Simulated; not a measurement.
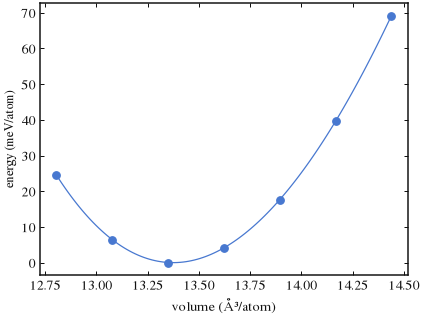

The plot gives the computed energy against volume for Ta₂N, space group P-3m1 (No. 164).

Structure:
```
Ta N
1.0
     3.11286    0.00000    0.00000
    -1.55643    2.69582    0.00000
     0.00000    0.00000    4.86984
Ta N
2 1
Direct
  0.33333 0.66667 0.25471
  0.66667 0.33333 0.74529
  0.00000 0.00000 0.00000
```

Computed with an electronic-structure code: plane-wave DFT, no spin polarisation; energies at scaled volumes of the given cell, shape and fractions fixed, counted from the fit's minimum, third-order Birch-Murnaghan fit. Level: r2SCAN.

- k mesh: 10×10×6
- occupations: Fermi–Dirac
- smearing width: 0.05 eV
- potentials: built-in PAW
- wave cutoff: 500 eV
- density cutoff: 2000 eV

From this curve and the settings, what does the calculation give for the pressure at the same points?

The pressure falls from 14.31 GPa at volume 12.80 Å³/atom to −19.46 GPa at 14.44 Å³/atom, and changes sign near 13.38 Å³/atom.

```tsv
volume (Å³/atom)	pressure (GPa)
12.80	14.31
13.08	7.07
13.35	0.56
13.62	-5.28
13.89	-10.53
14.17	-15.24
14.44	-19.46
```

Limits of the calculation: the atomic fractions, and in a volume scan the shape, are frozen while scaling, which makes layered, chain and framework solids too stiff.

Cost: a run of the r2SCAN equation of state behind this (3 atoms in its input) took 46 s (wall time) on one thread of Intel Xeon at 2.3 GHz. The host was shared, so the time is rough. The program was a development build.
